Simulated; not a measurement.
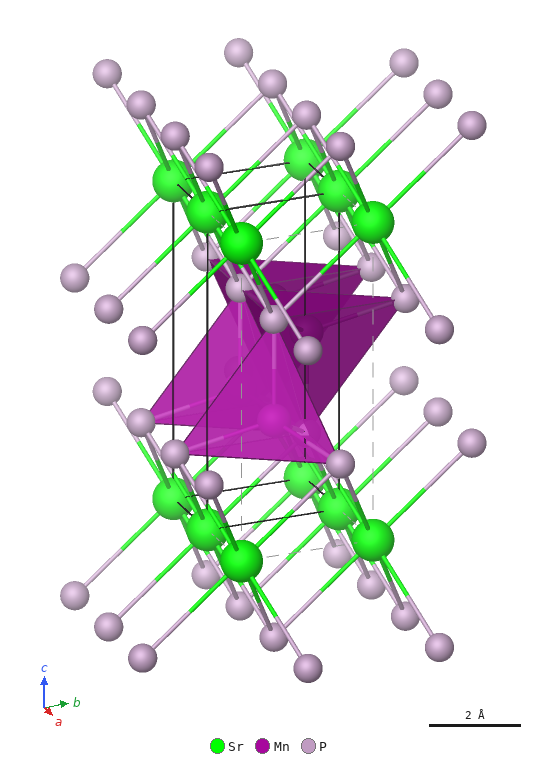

The image is a polyhedral drawing of a crystal, viewed slightly off an axis. Solid lines give the conventional unit cell, repeated here 2×1×1 times. Some neighbours outside the box are added.

The composition is SrMn₂P₂.

Q: Give the prototype.

A: CaAl₂Si₂ type.

Q: What lies around Mn?

A: Each Mn has four P in a tetrahedral arrangement at about 2.3 Å. Some metal-metal contacts may not be counted.

Q: What extended units do the bonds make?

A: With all bonds counted the structure is a three-dimensional framework. Leaving out the bonds to Sr, what remains is MnP layers parallel to (001).

Q: Name the polyhedra and say how they connect.

A: The polyhedra are MnP4 tetrahedra; they share corners and edges.

The starting point was a structure listed in the Materials Project. Earlier steps of the study, as a rule a relaxation of our own, may have changed the cell and positions, so they can lie some per cent off the listed ones. It was run through an electronic-structure code as a DFT input.

Cost: the PBE single point behind this (5 atoms in its input) took 16 s on one thread of Arm Neoverse V1, with a peak memory of 0.41 GiB. Launch command: `dft run input.yaml --threads 1 --pin off --max-ram 2560MiB --backend cpu --events-out ev --progress --plain --runs-dir out`. The host was shared with other jobs. The program was a development build.
